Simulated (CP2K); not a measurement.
**A series of single points on CSO**

System: CSO (R3m, 3 atoms in the cell).
Method: Kohn-Sham DFT of a periodic cell, PBEsol, GTH-PBE with UZH-TZVP basis, no spin polarisation (CP2K 2026.2).

The 6 runs differ only in the geometry, by an even scaling of the cell at fixed fractional positions. The structure derives from a Materials Project entry.

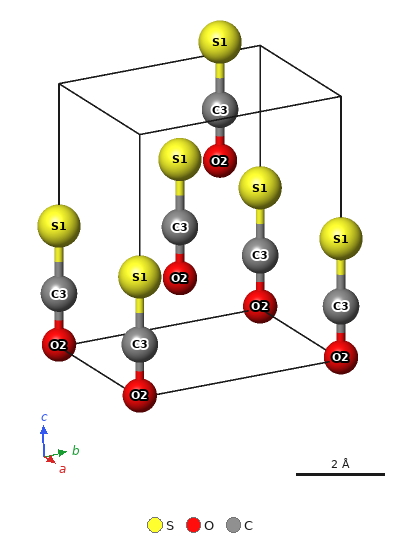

Figure 1. The structure of run 4 (ball-and-stick view of the cell 3 times as large as that of the calculation, set on its symmetry axes, seen slightly off an axis; atoms are numbered from 1 in the order of the input). An atom can appear more than once, as a periodic image.

### Input of run 4
```
&GLOBAL
  PROJECT cso_eos
  RUN_TYPE ENERGY_FORCE
  PRINT_LEVEL LOW
&END GLOBAL
&FORCE_EVAL
  METHOD QS
  STRESS_TENSOR ANALYTICAL
  &DFT
    BASIS_SET_FILE_NAME BASIS_MOLOPT_UZH
    POTENTIAL_FILE_NAME POTENTIAL_UZH
    WFN_RESTART_FILE_NAME previous-RESTART.kp
    &MGRID
      CUTOFF 600
      REL_CUTOFF 60
      NGRIDS 5
    &END MGRID
    &QS
      METHOD GPW
      EPS_DEFAULT 1.0E-10
    &END QS
    &KPOINTS
      SCHEME MONKHORST-PACK 7 7 7
      GAMMA_CENTERED T
      SYMMETRY T
      SYMMETRY_BACKEND SPGLIB
    &END KPOINTS
    &SCF
      SCF_GUESS RESTART
      EPS_SCF 1.0E-6
      MAX_SCF 100
      ADDED_MOS 12
      CHOLESKY OFF
      EPS_EIGVAL 1.0E-7
      &DIAGONALIZATION ON
        ALGORITHM STANDARD
      &END DIAGONALIZATION
      &MIXING ON
        METHOD BROYDEN_MIXING
        ALPHA 0.4
        BETA 1.5
        NBUFFER 8
      &END MIXING
      &SMEAR ON
        METHOD FERMI_DIRAC
        ELECTRONIC_TEMPERATURE 580.23
      &END SMEAR
    &END SCF
    &XC
      &XC_FUNCTIONAL
        &GGA_X_PBE_SOL
        &END GGA_X_PBE_SOL
        &GGA_C_PBE_SOL
        &END GGA_C_PBE_SOL
      &END XC_FUNCTIONAL
    &END XC
    &PRINT
      &KPOINTS ON
      &END KPOINTS
      &MULLIKEN ON
      &END MULLIKEN
      &MO ON
        ENERGIES T
        OCCUPATION_NUMBERS T
        &EACH
          QS_SCF 0
        &END EACH
        ADD_LAST NUMERIC
      &END MO
    &END PRINT
  &END DFT
  &SUBSYS
    &CELL
      ABC 4.3368716613 4.3368716612 4.3368716613
      ALPHA_BETA_GAMMA 99.7359550389 99.7359550385 99.7359550389
      PERIODIC XYZ
    &END CELL
    &COORD
      SCALED
      S   0.5410040000 0.5410040000 0.5410040000
      O   0.9914930000 0.9914930000 0.9914930000
      C   0.7977030000 0.7977030000 0.7977030000
    &END COORD
    &KIND S
      BASIS_SET TZVP-MOLOPT-PBE-GTH-q6
      POTENTIAL GTH-PBE-q6
    &END KIND
    &KIND O
      BASIS_SET TZVP-MOLOPT-PBE-GTH-q6
      POTENTIAL GTH-PBE-q6
    &END KIND
    &KIND C
      BASIS_SET TZVP-MOLOPT-PBE-GTH-q4
      POTENTIAL GTH-PBE-q4
    &END KIND
    &PRINT
      &ATOMIC_COORDINATES ON
      &END ATOMIC_COORDINATES
      &CELL ON
      &END CELL
    &END PRINT
  &END SUBSYS
  &PRINT
    &FORCES ON
    &END FORCES
    &STRESS_TENSOR ON
    &END STRESS_TENSOR
  &END PRINT
&END FORCE_EVAL
```

Command:
```bash
OMP_NUM_THREADS=1 cp2k.psmp -i cso_eos.inp -o cso_eos.out
```

Lattice vectors (Å) and fractional positions of run 4:
```
   4.336872    0.000000    0.000000
  -0.733399    4.274410    0.000000
  -0.733399   -0.869952    4.184945
S   0.541004  0.541004  0.541004
O   0.991493  0.991493  0.991493
C   0.797703  0.797703  0.797703
```

Run 5 has the same physical settings and fractional positions; its lattice vectors (Å) are:
```
   4.365034    0.000000    0.000000
  -0.738162    4.302167    0.000000
  -0.738162   -0.875602    4.212121
```

### Results, with one run withheld

| run | volume per atom (Å³) | free energy per atom, from the lowest run given (meV) | pressure (GPa) | gap on the mesh (eV) |
| --- | --- | --- | --- | --- |
| 1 | 23.831 | 26.05 | 5.09 | 5.10 |
| 2 | 24.338 | 12.58 | 3.45 | 5.05 |
| 3 | 24.845 | 4.04 | 1.97 | 5.00 |
| 4 | 25.860 | 0.00 | −0.61 | 4.89 |
| 5 | 26.367 | ? | ? | ? |
| 6 | 26.874 | 10.63 | −2.74 | 4.78 |

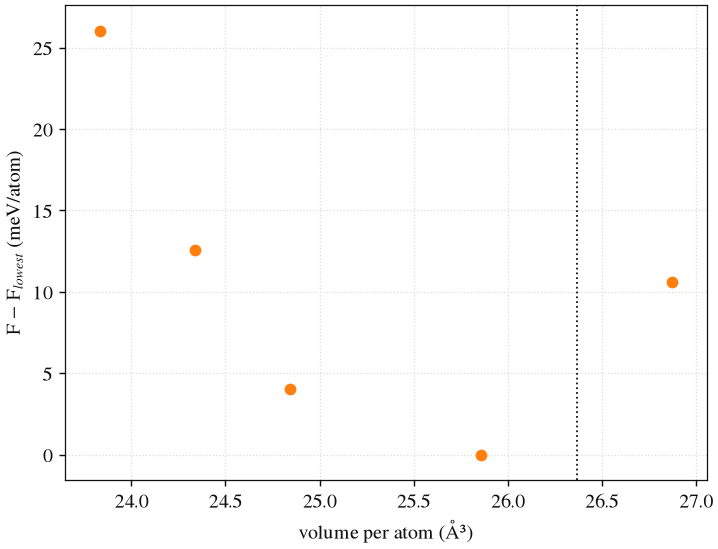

Figure 2. Free energy per atom of the runs given; the dotted line marks run 5.

Fit the runs given and predict run 5.

A cubic polynomial in V^(−2/3) (the Birch–Murnaghan form), fitted to the 5 runs given, misses them by at most 0.01 meV per atom. With x = V^(−2/3) − 0.11662 Å⁻², it reads F = 1.4034 + 2508.9 x + 8.3374e+05 x² + 2.6812e+05 x³ (meV per atom). At run 5 it gives 3.66 meV per atom, and the run itself gives 3.54. The slope of the fit gives a pressure −dF/dV of −1.70 GPa there, and the run prints −1.73 GPa. The fit has its minimum at 25.604 Å³ per atom, where V d²F/dV² gives 61.4 GPa. Cell shape and fractional positions are held, so this is the stiffness under even scaling; the relaxed bulk modulus wasn't computed and can be far lower in a crystal of layers, chains or molecules like this one. The gap on the mesh goes, without turning, from 5.10 eV in run 1 to 4.78 eV in run 6; run 5 has 4.83 eV. These are gaps of this functional on this mesh, which can miss the band edges; they aren't the measured gap.

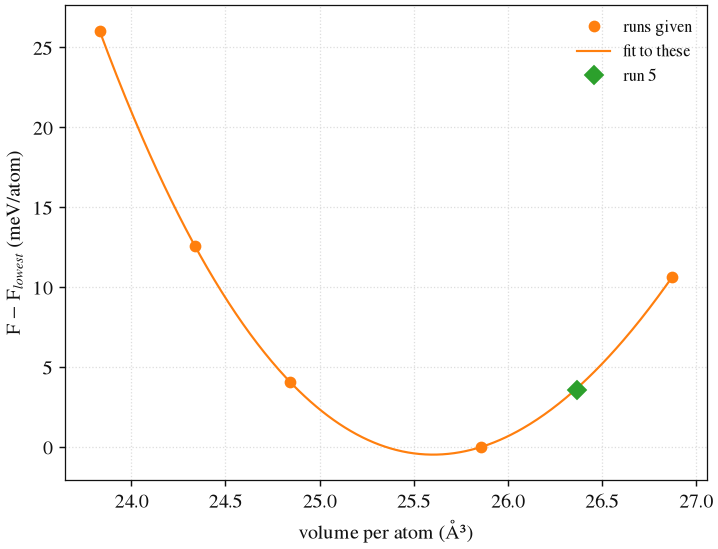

Figure 3. The fit and the withheld run.

### Some lines of the output (run 5)
```
[...]
 MO| Band gap:            0.211574 a.u.          5.757226 eV
 MO| Band gap:            0.198745 a.u.          5.408120 eV
 MO| Band gap:            0.186547 a.u.          5.076189 eV
 MO| Band gap:            0.184382 a.u.          5.017276 eV
 MO| Band gap:            0.194982 a.u.          5.305738 eV
 MO| Band gap:            0.209095 a.u.          5.689755 eV
 MO| Band gap:            0.215862 a.u.          5.873891 eV
 MO| Band gap:            0.191645 a.u.          5.214929 eV
 MO| Band gap:            0.184801 a.u.          5.028684 eV
 MO| Band gap:            0.185778 a.u.          5.055289 eV
 MO| Band gap:            0.194561 a.u.          5.294263 eV
 MO| Band gap:            0.203137 a.u.          5.527633 eV
 MO| Band gap:            0.204532 a.u.          5.565593 eV
 MO| Band gap:            0.183381 a.u.          4.990046 eV
```

Timing: 6 timed runs behind this (PBEsol single point; inputs of 3 atoms) took 11 to 13 s of wall time each (median 12 s), on one thread of Arm Neoverse V1. The hosts were shared with other jobs.
